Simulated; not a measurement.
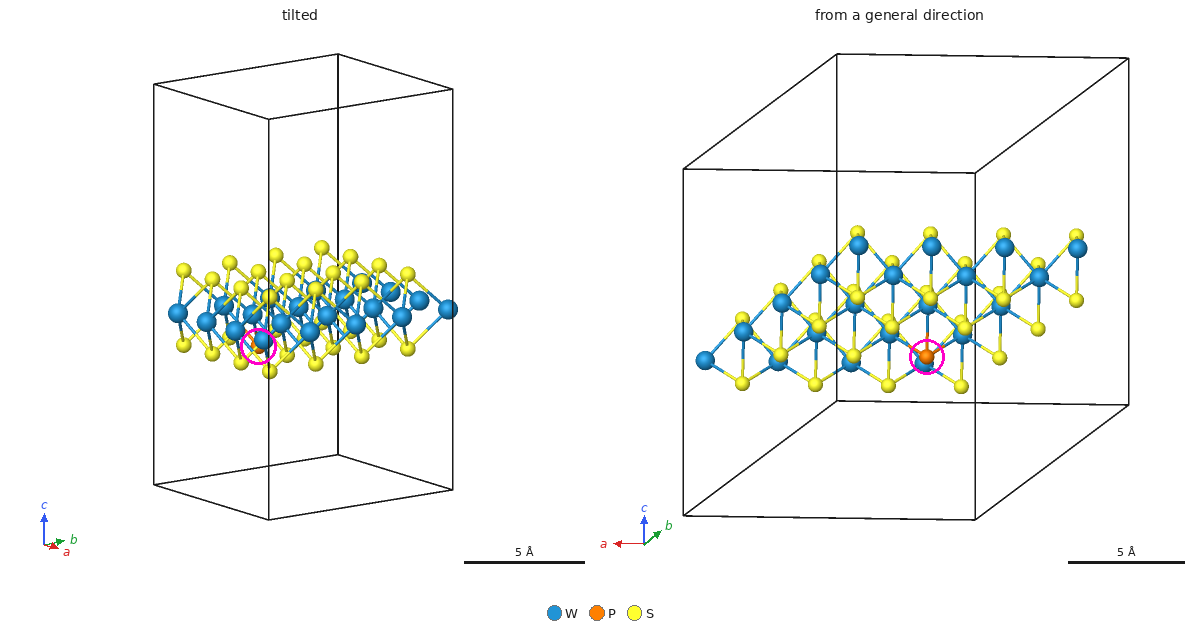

View slightly off an axis and from a general direction, drawn as a ball-and-stick model. The box is the supercell; atoms on or close to its faces, edges and corners are drawn wherever they repeat. The host is WS2, in a cell of 48 sites, and the cell is neutral. A ring marks the defect's site.

Q: How does this supercell depart from the perfect host?

A: Phosphorus on a sulfur site (a substitutional impurity). It is bonded to three W in a trigonal pyramidal arrangement at about 2.4 Å. Not all metal-metal contacts are counted.

Its origin is a structure listed in the Materials Project, repeated into a supercell with a point defect put in. Earlier steps of the study may have refined or changed the cell and positions. It was set up as input for a calculation with the program.

Run time: the PBE+D3(BJ) relaxation behind this (48 atoms in its input) was stopped at its time limit after 13 min of wall time on 4 threads of Arm Neoverse V1, with a peak memory of 5.4 GiB. The machine was shared, so the time is rough. The program was a development build.
